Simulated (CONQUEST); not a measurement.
**Tc: 7 runs along one coordinate**

System: Tc (Fm-3m, 2 atoms in the cell).
Method: Kohn-Sham DFT of a periodic cell, PBE, PseudoDojo NC PBE, no spin polarisation (CONQUEST 1.3).

The 7 runs differ only in the geometry, by an even scaling of the cell at fixed fractional positions. The structure derives from an entry of the Crystallography Open Database.

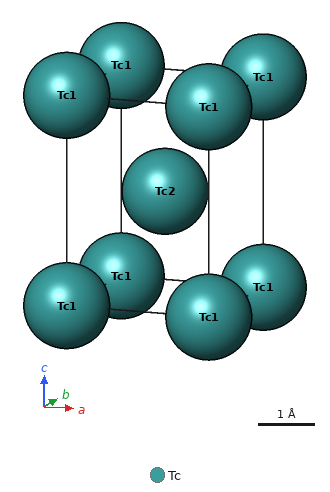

Figure 1. The structure of run 4 (spheres-only view of the cell of the calculation, seen slightly off an axis; atoms are numbered from 1 in the order of the input).

## Input of run 4
```
IO.Title Tc
IO.Coordinates coords.dat
IO.FractionalAtomicCoords T
IO.Iprint 2
IO.Iprint_init 1
General.NumberOfSpecies 1
General.PseudopotentialType hamann
AtomMove.TypeOfRun static
AtomMove.FullStress T
Grid.PointsAlongX 32
Grid.PointsAlongY 32
Grid.PointsAlongZ 40
DM.SolutionMethod diagon
Diag.MPMesh T
Diag.GammaCentred T
Diag.MPMeshX 10
Diag.MPMeshY 10
Diag.MPMeshZ 7
Diag.kT 0.00183747
minE.SCTolerance 1e-6
SC.MaxIters 100
IO.AtomChargeOutput T
%block ChemicalSpeciesLabel
1 98.910 Tc
%endblock
```

Command:
```bash
OMP_NUM_THREADS=1 Conquest
```

Lattice vectors (Å) and fractional positions of run 4:
```
   2.757716    0.000000    0.000000
   0.000000    2.757716    0.000000
   0.000000    0.000000    3.900000
Tc  0.000000  0.000000  0.000000
Tc  0.500000  0.500000  0.500000
```

Run 6 has the same physical settings and fractional positions; its lattice vectors (Å) are:
```
   2.794006    0.000000    0.000000
   0.000000    2.794006    0.000000
   0.000000    0.000000    3.951322
```

## Results, with one run withheld

| run | volume per atom (Å³) | free energy per atom, from the lowest run given (meV) | pressure (GPa) |
| --- | --- | --- | --- |
| 1 | 13.940 | 52.62 | 20.22 |
| 2 | 14.237 | 22.36 | 12.57 |
| 3 | 14.533 | 4.84 | 6.21 |
| 4 | 14.830 | 0.00 | −0.54 |
| 5 | 15.126 | 5.97 | −5.87 |
| 6 | 15.423 | ? | ? |
| 7 | 15.720 | 45.70 | −15.27 |

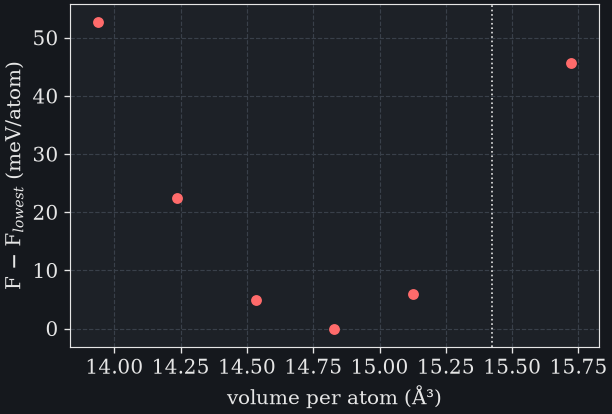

Figure 2. Free energy per atom of the runs given; the dotted line marks run 6.

Estimate the energy of run 6 from the others.

A cubic polynomial in V^(−2/3) (the Birch–Murnaghan form), fitted to the 6 runs given, misses them by at most 0.25 meV per atom. With x = V^(−2/3) − 0.16655 Å⁻², it reads F = 0.66675 + 1686.9 x + 1.1147e+06 x² + 1.382e+06 x³ (meV per atom). At run 6 it gives 21.41 meV per atom, and the run itself gives 21.50. The slope of the fit gives a pressure −dF/dV of −10.84 GPa there, and the run prints −10.78 GPa. The two needn't agree exactly: the fit is approximate, and the printed stress carries an error of its own. The fit has its minimum at 14.813 Å³ per atom, where V d²F/dV² gives 294 GPa: the bulk modulus at this level, since symmetry fixes the shape and the positions.

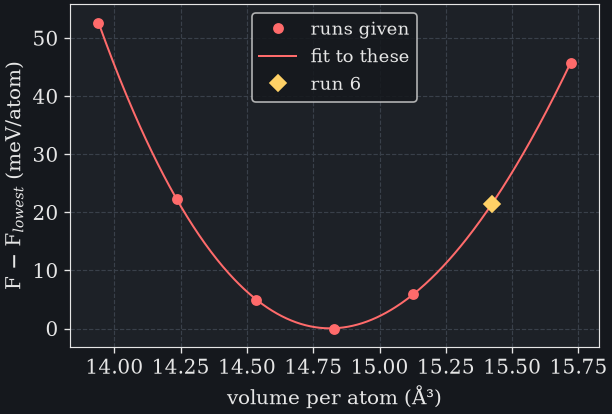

Figure 3. The fit and the withheld run.

## Some lines of the output (run 6)
```
[...]
          DFT Total Energy                 :      -169.654614001182807 Ha
          Free Energy (E-TS)               :      -169.665378214703139 Ha
          DFT Total Energy                 :      -169.664495252551092 Ha
          Free Energy (E-TS)               :      -169.665331754142244 Ha
          DFT Total Energy                 :      -169.664497269650951 Ha
          Free Energy (E-TS)               :      -169.665320760758874 Ha
          DFT Total Energy                 :      -169.664495111769043 Ha
          Free Energy (E-TS)               :      -169.665321365676306 Ha
          DFT Total Energy                 :      -169.664495728484809 Ha
          Free Energy (E-TS)               :      -169.665321729540693 Ha
          DFT Total Energy                 :      -169.664496094072945 Ha
      | Free Energy as E-TS      =      -169.665321729540693 Ha
      |* DFT total energy        =      -169.664496094072945 Ha
    force: Average pressure:    -10.77665373 GPa
```

Notes: With a small basis of atomic orbitals these values can differ much from converged plane-wave results.

Time and hardware: 7 timed runs behind this (PBE equation of state) took 90 s to 1.9 min of wall time each (median 93 s), on one thread of Intel Xeon at 2.8 GHz (Skylake/Cascade Lake). The hosts were shared with other jobs.
